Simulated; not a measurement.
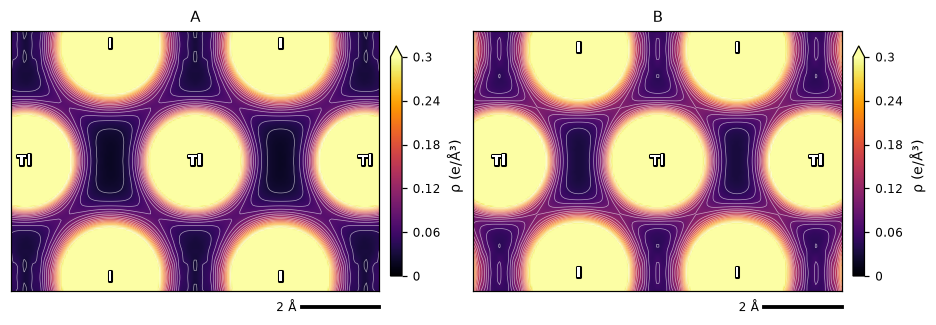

TlI. The valence electron density of two cells that differ in size and shape, on the (011̄) plane of each (indices in the axes of the calculation cell), at one length scale and on one colour scale; one has 34.3 and the other 39.8 Å³ an atom.

The calculation used an electronic-structure code, DFT LDA, scalar-relativistic, plane waves, PAW.

In a PAW calculation such maps are meaningful between the atoms, not at the nuclei.

The larger cell:

```xyz
2
Lattice="4.4079 0.0000 0.0000 0.0000 4.4079 0.0000 0.0000 0.0000 4.0930" Properties=species:S:1:pos:R:3 pbc="T T T"
Tl    0.0000    0.0000    0.0000
I     2.2039    2.2039    2.0465
```

The smaller cell: a = 4.093 Å, b = 4.093 Å, c = 4.093 Å, α = 90.00°, β = 90.00°, γ = 90.00°.

Which is the denser cell? Describe the effect of the change.

Panel B is the smaller cell, by 14 % in volume. From the larger cell to the smaller, the shortest Tl–I contact goes from 3.73 to 3.54 Å, and the density at its midpoint from 0.08 to 0.11 e/Å³; the pressure goes from −3.1 to −0.6 GPa; the Kohn–Sham gap goes from 1.3 eV to 1.2 eV.

Run times: of two timed runs behind this (LDA single point; inputs of 2 atoms), the shorter needed 2 s of wall time and the longer 2.4 s, on one thread of virtual AMD Turin (Zen 5). The hosts were shared, so the times are rough. The program was a development build.
